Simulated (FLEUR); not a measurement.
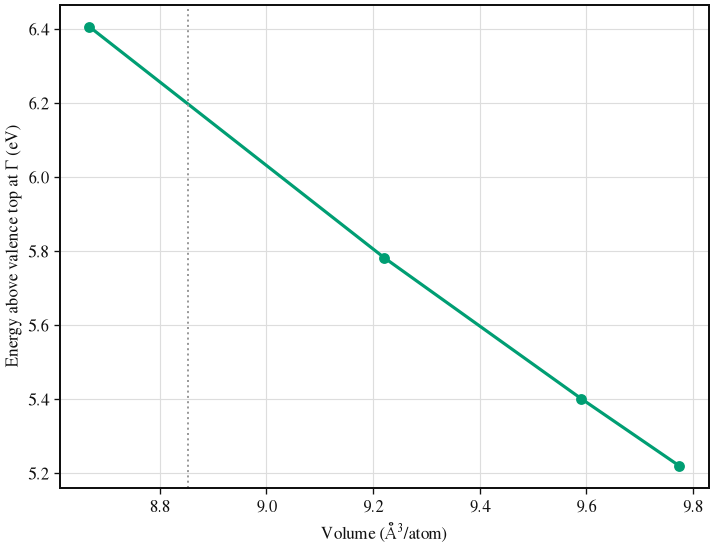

Lowest conduction level at Γ, counted from the valence-band top at Γ. One run is left out (dotted line).

System: rocksalt MgO, space group Fm-3m, 2 atoms in the primitive cell. The cell is scaled uniformly. Method: r2SCAN, all-electron, no spin polarisation, no spin-orbit coupling, 11×11×11 k mesh, Fermi-Dirac smearing of 0.05 eV (FLEUR MaX-R8.1 (later development tree)).

| volume | Γ (eV) |
| --- | --- |
| 8.67 Å³/atom | 6.41 |
| 9.22 Å³/atom | 5.78 |
| 9.59 Å³/atom | 5.40 |
| 9.77 Å³/atom | 5.22 |

Question: What does the missing run, at 8.85 Å³/atom, give?

Answer: A fit through the other points against the logarithm of the volume gives 6.19 eV at Γ (a straight line). The run itself gives 6.19 eV, within 0.01 eV of the estimate.

Question: What is the deformation potential dE/d ln V?

Answer: A straight line against ln V has a slope of −9.9 eV at Γ.

The meta-GGA is that of a development version, with a GGA for the radial functions and cores and without core tails. LDA, GGA and most meta-GGA functionals understate gaps. The cell is a database's computed one.

Time and hardware: 5 timed runs behind this (r2SCAN equation of state; inputs of 2 atoms) took 50 to 59 s of wall time each (median 54 s), on one thread of Arm Neoverse N1. Launch command: `inpgen -f crystal.txt -profile fastHighL; fleur_MPI`. The hosts were shared with other jobs.
